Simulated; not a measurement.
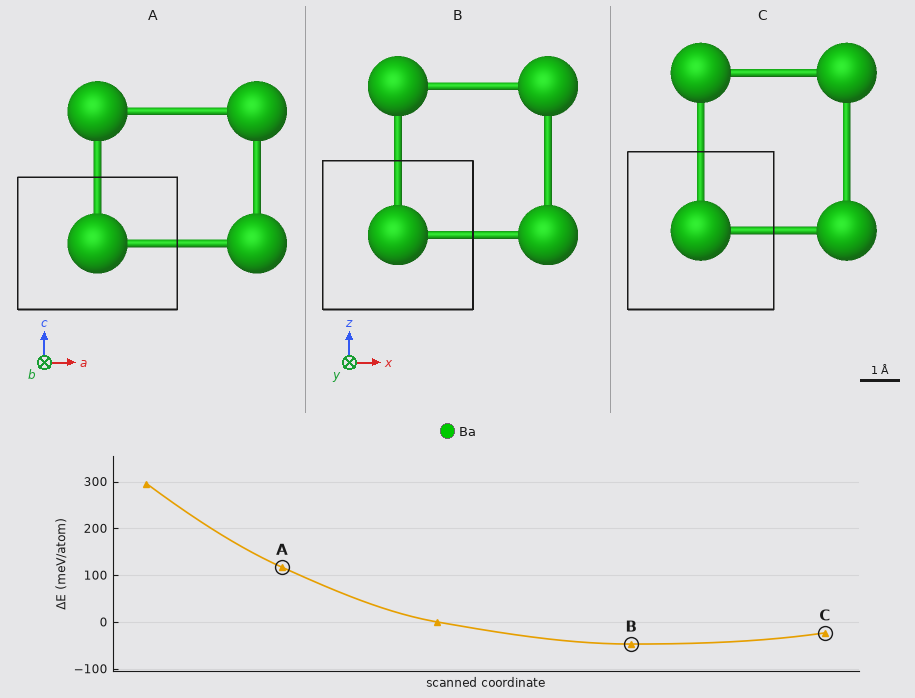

A scan of crystalline Ba (P4/mmm) along one coordinate. x, y and z are the Cartesian axes of the input. A ball-and-stick model of the cell of the calculation, repeated 2 × 2 × 2 with one cell outlined, seen along the b axis.

All numbers below come from DFT r2SCAN, scalar-relativistic, plane waves, PAW. Set-up: plane-wave cutoff 500 eV; k-point mesh 14 × 14 × 14; occupations gaussian; smearing width 0.15 eV; no spin polarisation. Energies (free energies at the smearing named) are counted from the cell as listed in its source, which wasn't relaxed.

What is being scanned?

The ratio of the cell's length along z to its lengths across, counted as 1 for the reference, is changed at fixed volume (a c/a path), with the atoms kept at their fractional coordinates. In the frames the relative ratio is 0.92 (A), 1.10 (B), 1.20 (C). The lowest computed point lies at the relative ratio 1.10 (−47 meV/atom). The distortion keeps the space group P4/mmm. At the relative ratio 1.20 the cell of the drawing goes a 4.000 → 3.764 Å, b 4.000 → 3.764 Å, c 3.606 → 4.072 Å.

Run times: 5 of the runs behind this (r2SCAN single point) took 43 to 45 s of wall time each (median 43 s), on one thread (processor not recorded). Launch command: `dft run input.yaml --threads 1 --pin off --max-ram 1228MiB --backend cpu --events-out ev --progress --plain --runs-dir out`. The program was a development build.
